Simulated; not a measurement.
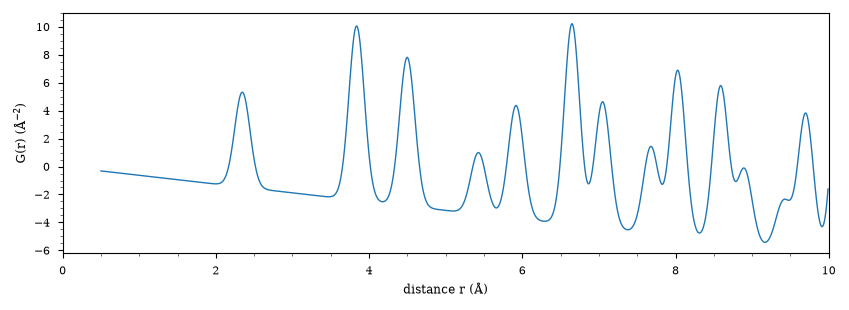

Computed X-ray G(r), with each pair weighted by the product of the atomic numbers (X-ray weights at Q = 0) and a uniform peak width σ = 0.10 Å. There is no Q-range truncation.

Candidate structures:

A. 
```cif
data_structure
_symmetry_space_group_name_H-M 'P 1'
_symmetry_Int_Tables_number 1
_cell_length_a 5.4309
_cell_length_b 5.4309
_cell_length_c 5.4309
_cell_angle_alpha 90.000
_cell_angle_beta 90.000
_cell_angle_gamma 90.000
_cell_volume 160.18
loop_
_atom_site_label
_atom_site_type_symbol
_atom_site_fract_x
_atom_site_fract_y
_atom_site_fract_z
_atom_site_occupancy
Si1 Si 0.25000 0.25000 0.25000 1
Si2 Si 0.50000 0.00000 0.50000 1
Si3 Si 0.25000 0.75000 0.75000 1
Si4 Si 0.50000 0.50000 0.00000 1
Si5 Si 0.75000 0.25000 0.75000 1
Si6 Si 0.00000 0.00000 0.00000 1
Si7 Si 0.75000 0.75000 0.25000 1
Si8 Si 0.00000 0.50000 0.50000 1
```

B. 
```
CELL_PARAMETERS angstrom
4.50200 0.00000 0.00000
0.00000 4.73700 0.00000
0.00000 0.00000 2.55000
ATOMIC_POSITIONS crystal
Si 0.00000 0.75000 0.55700
Si 0.00000 0.25000 0.44300
Si 0.50000 0.25000 0.05700
Si 0.50000 0.75000 0.94300
```

All cells are input geometries of electronic-structure calculations (not necessarily at equilibrium).

Which candidate gives this PDF?

Answer. Candidate A, Si, Fd-3m (first clear peaks at 2.35 Å (Si–Si) and 3.84 Å (Si–Si)). B would give first clear peaks at 2.46 Å (Si–Si) and 3.51 Å (Si–Si).

Time and hardware: of two timed runs behind this (inputs of 2 atoms), the shorter needed 1.5 s of wall time and the longer 3.6 s, on 2 threads of Arm Neoverse V1. Launch command: `dft run input.yaml --threads 2 --pin off --max-ram 5120MiB --backend cpu --events-out ev --progress --plain --runs-dir out`. The hosts were shared, so the times are rough. The program was a development build.
